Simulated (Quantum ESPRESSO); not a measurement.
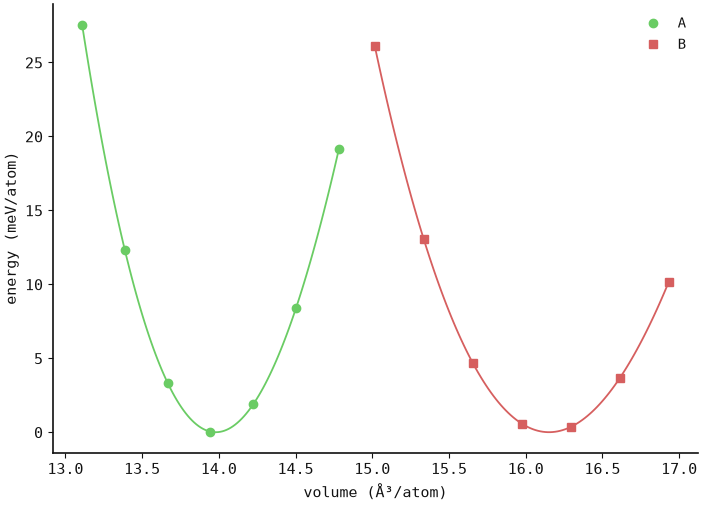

The figure compares two calculations of the energy against volume, each curve from its own zero. The first is for CaC₂, space group I4/mmm (No. 139).

The cell holds 3 atoms.

Computed with Quantum ESPRESSO 7.5: plane-wave DFT, no spin polarisation; energies at scaled volumes of the given cell, shape and fractions fixed, counted from the fit's minimum, third-order Birch-Murnaghan fit. Level: PBE.

k mesh 10×10×10; occupations Fermi–Dirac; smearing width 0.05 eV; potentials SSSP 1.3 efficiency PBE; wave cutoff 748.3 eV; density cutoff 5987 eV.

In the second, Ca is replaced by Y on all its sites, which gives YC₂ in the same structure.

**Which of A and B is the second calculation, and what did the change do?**

A. The equilibrium volume falls from 16.15 to 13.98 Å³/atom (−13 %) and the bulk modulus rises from 93.2 to 146.2 GPa (+57 %).

For both, limits of the calculation: the atomic fractions, and in a volume scan the shape, are frozen while scaling, which makes layered, chain and framework solids too stiff.

V0 and the bulk modulus come from third-order Birch–Murnaghan fits.

Time and hardware: of two timed runs behind this (PBE equation of state; inputs of 3 atoms), the shorter took 7.2 min of wall time and the longer 8.6 min, on one thread of Arm Neoverse V1. Launch command: `OMP_NUM_THREADS=1 pw.x -in pw.in > pw.out`. The hosts were shared, so the times are rough.
